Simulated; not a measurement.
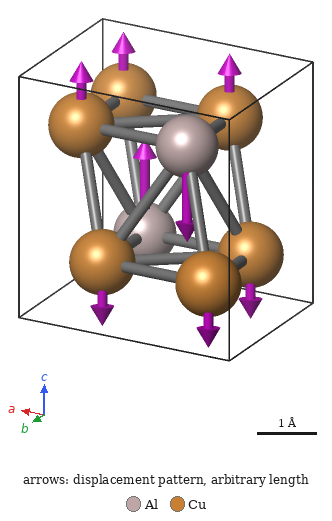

One vibrational mode of solid AlCu3 at the zone centre. The purple arrows give the relative displacements of the atoms. The picture is a ball-and-stick view of the cell of the calculation, seen from a free direction.

Computed with DFT PBEsol, scalar-relativistic, plane waves, PAW. Settings: plane-wave cutoff 420 eV; k-point mesh 12 × 12 × 8; occupations fermi dirac; smearing width 0.15 eV; no spin polarisation.

The frequencies depend somewhat on the k-mesh and the smearing.

What mode is this, and where does it lie in the spectrum?

This is the B₁g mode at 5.18 THz, optical level 6 of 14, counted from below, silent by symmetry (neither infrared- nor Raman-active). All motion is along c; atoms of one kind move against one another, with no net shift of any sublattice; the kinetic energy is shared as Cu 67 %, Al 33 %.

A run of the PBEsol phonon calculation behind this took 58 min of wall time on 4 threads of Arm Neoverse V2, with a peak memory of 8.2 GiB. The host was shared, and the program was a development build.
